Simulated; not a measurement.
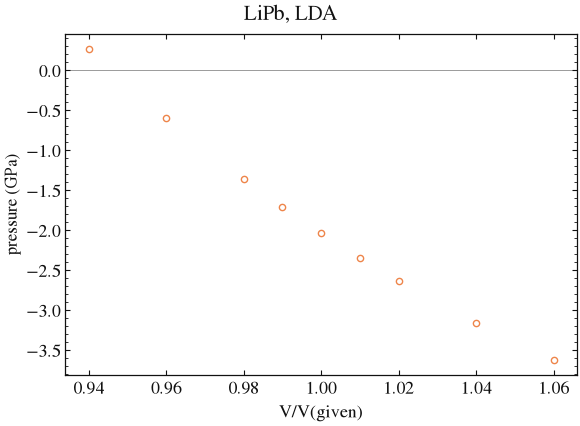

Caption: Pressure against V/V(given) for LiPb, space group Pm-3m (No. 221).

V(given) is 21.84 Å³/atom.

The pressure falls from 0.264 GPa at V/V(given) 0.94 to −3.622 GPa at 1.06, and changes sign near 0.95. The volume at zero pressure from a fit of the pressures is 20.7 Å³/atom. The bulk modulus from that fit is 41.5 GPa.

Computed with an electronic-structure code: periodic Kohn-Sham DFT of a crystal at fixed atoms, scaled to the stated factor times the given cell; pressure positive in compression. Level: LDA, no spin-orbit coupling.

| setting | value |
| --- | --- |
| method | all-electron PAW |
| relativity | scalar |
| k mesh | 10×10×10 |
| occupations | Fermi–Dirac |
| smearing width | 0.03 eV |
| nucleus | Gaussian |

Cell as given: a = 3.522 Å, b = 3.522 Å, c = 3.522 Å, α = 90.00°, β = 90.00°, γ = 90.00°; 2 atoms.

Note: no spin-orbit coupling on heavy atoms.

One of the inputs:
```
crystal:
  lattice:
    - [3.522, 0.0, 0.0]
    - [0.0, 3.522, 0.0]
    - [0.0, 0.0, 3.522]
  atoms:
    - { symbol: Li, position: [0.5, 0.5, 0.5] }
    - { symbol: Pb, position: [0.0, 0.0, 0.0] }
kpoints:
  mp_grid: { grid: [10, 10, 10] }
  band_path:
    path:
      - [0.0, 0.0, 0.0]
      - [0.0, 0.5, 0.0]
      - [0.5, 0.5, 0.0]
      - [0.0, 0.0, 0.0]
      - [0.5, 0.5, 0.5]
      - [0.0, 0.5, 0.0]
      - [0.5, 0.5, 0.5]
      - [0.5, 0.5, 0.0]
    npoints: 8
scf:
  occupations: { method: fermi_dirac, width: 0.03 }
hamiltonian:
  xc: lda
  pseudopotentials: { kind: all_electron, datasets: crystal }
output:
  forces: true
  stress: true
  eigenvalues: true
  efg: { contact_densities: true }
```

Command:
```bash
dft run input.yaml --threads 1 --pin off --max-ram 3072MiB --backend cpu --events-out ev --progress --plain --runs-dir out
```

Timing: 9 timed runs behind this (inputs of 2 atoms) took 4.6 to 8.2 s of wall time each (median 5.1 s), on one thread of Intel Xeon Platinum 8488C (Sapphire Rapids). The hosts were shared, and the program was a development build.
